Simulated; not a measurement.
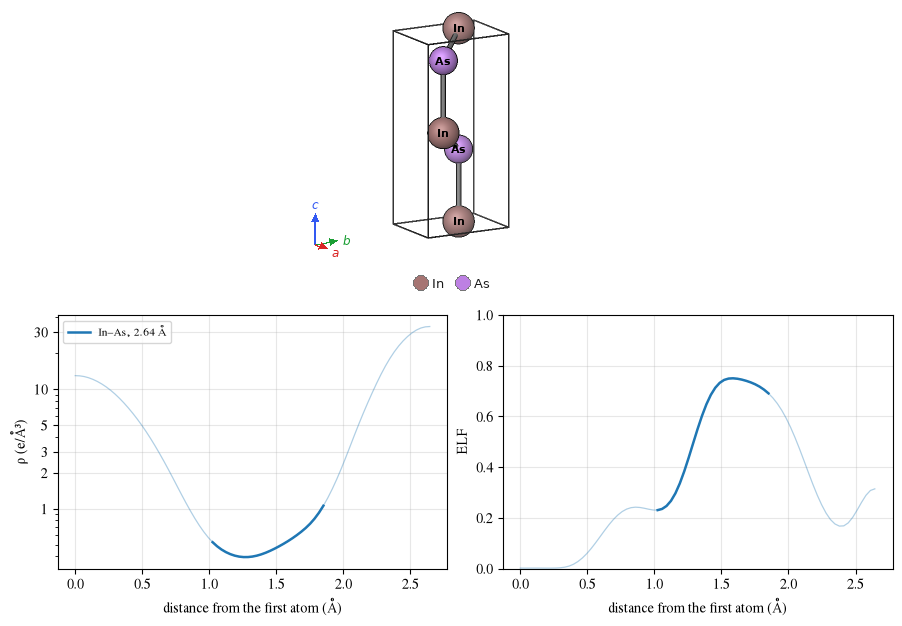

Figure 1: InAs. Valence pseudo-density and ELF along straight lines between neighbouring atoms. Thin, pale parts lie inside the atomic spheres. The structure is drawn too.

Space group P6₃mc; a cell that goes back to a database of computed crystals (as listed there, or changed since), not necessarily the ambient phase; computed pressure about 5 GPa in this cell.

Computed with an electronic-structure code, Kohn-Sham DFT of a periodic cell, BLYP, built-in PAW.

Core electrons are frozen (PAW), and the valence fields are smoothed inside the atomic spheres.

The calculation's input:

```
crystal:
  lattice:
    - [4.3113997005, 0.0, 0.0]
    - [-2.1556998503, 3.7337816665, 0.0]
    - [0.0, 0.0, 7.08878558]
  atoms:
    - { symbol: In, position: [0.3333333333, 0.6666666667, 0.00058814] }
    - { symbol: In, position: [0.6666666667, 0.3333333333, 0.50058814] }
    - { symbol: As, position: [0.3333333333, 0.6666666667, 0.37491186] }
    - { symbol: As, position: [0.6666666667, 0.3333333333, 0.87491186] }
hamiltonian:
  xc: blyp
  pseudopotentials: { kind: paw }
kpoints:
  mp_grid: { grid: [7, 7, 4] }
  band_path:
    path:
      - [[0.0, 0.0, 0.0], [0.5, 0.0, 0.0], [0.3333333333, 0.3333333333, 0.0], [0.0, 0.0, 0.0], [0.0, 0.0, 0.5], [0.5, 0.0, 0.5], [0.3333333333, 0.3333333333, 0.5], [0.0, 0.0, 0.5]]
      - [[0.5, 0.0, 0.5], [0.5, 0.0, 0.0]]
      - [[0.3333333333, 0.3333333333, 0.0], [0.3333333333, 0.3333333333, 0.5]]
    npoints: 14
scf:
  occupations: { method: fermi_dirac, width: 0.05 }
  n_extra_bands: 10
output:
  forces: true
  stress: true
  eigenvalues: true
  fatbands: false
  write_density: true
  write_potential: true
  elf: true
  volumetric_format: npy
```

Launched as:

```sh
dft run input.yaml --threads 2 --pin off --max-ram 5632MiB --backend cpu --events-out ev --progress --plain --runs-dir out
```

Below, planes, directions and counts refer to the conventional cell (a = 4.31 Å, b = 4.31 Å, c = 7.09 Å, α = 90.00°, β = 90.00°, γ = 120.00°).

> What can be read from the curves?

In–As (2.64 Å): ρ at the midpoint is about 0.4 e/Å³; the ELF peaks at about 0.75 between the atoms.

The BLYP band structure behind this (4 atoms in its input) needed 26 s (wall time) on 2 threads of Intel Xeon at 2.5 GHz (Skylake/Cascade Lake), with a peak memory of 0.6 GiB. The host was shared with other jobs. The program was a development build.
